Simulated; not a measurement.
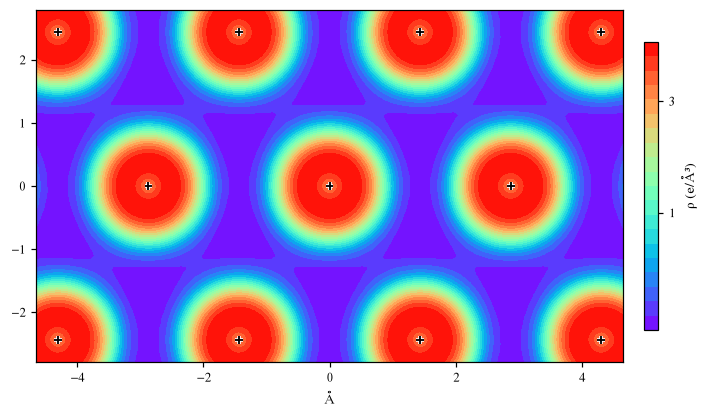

The valence electron density on a plane through atoms (crosses mark nuclei in the plane).

All numbers below come from DFT r2SCAN, scalar-relativistic, plane waves, PAW.

Candidates:
A. W, a = 2.87 Å, b = 2.87 Å, c = 3.94 Å, α = 90.00°, β = 90.00°, γ = 90.00°. Space group I4/mmm; changed on purpose from its base cell (strain +0.000 along x and y, -0.030 along z, atoms carried along).
B. Mo, a = 2.79 Å, b = 4.74 Å, c = 2.56 Å, α = 90.00°, β = 90.00°, γ = 90.00°. Space group Cmmm; a structure from a database of computed crystals, not necessarily the ambient phase; changed on purpose from its base cell (strain +0.0200 x Voigt [1, 0, 0, 0, 0, 0], atoms carried along); computed pressure about −4 GPa in this cell; computed without spin polarisation.
C. SnO₂, a = 4.76 Å, b = 4.76 Å, c = 3.20 Å, α = 90.00°, β = 90.00°, γ = 90.00°. Space group P4₂/mnm; a cell that goes back to a database of computed crystals (as listed there, or changed since), not necessarily the ambient phase.

Question: Which candidate gave the map?

Answer: Candidate A: W on the (101) plane of the conventional cell, which holds W. W–W (2.83 Å): ρ at the midpoint is about 0.37 e/Å³. W–W (2.87 Å): ρ is about 0.34 e/Å³ halfway.

Wall time of the runs: r2SCAN single point (2 runs), 35 to 55 s each on one thread of Intel Xeon at 2.5 GHz (Skylake/Cascade Lake); r2SCAN cell relaxation (6 atoms), 84 s on 2 threads of Intel Xeon at 2.7 GHz. The times give a sense of scale, and aren't a controlled comparison. The hosts were shared, so the times are rough. The program was a development build.
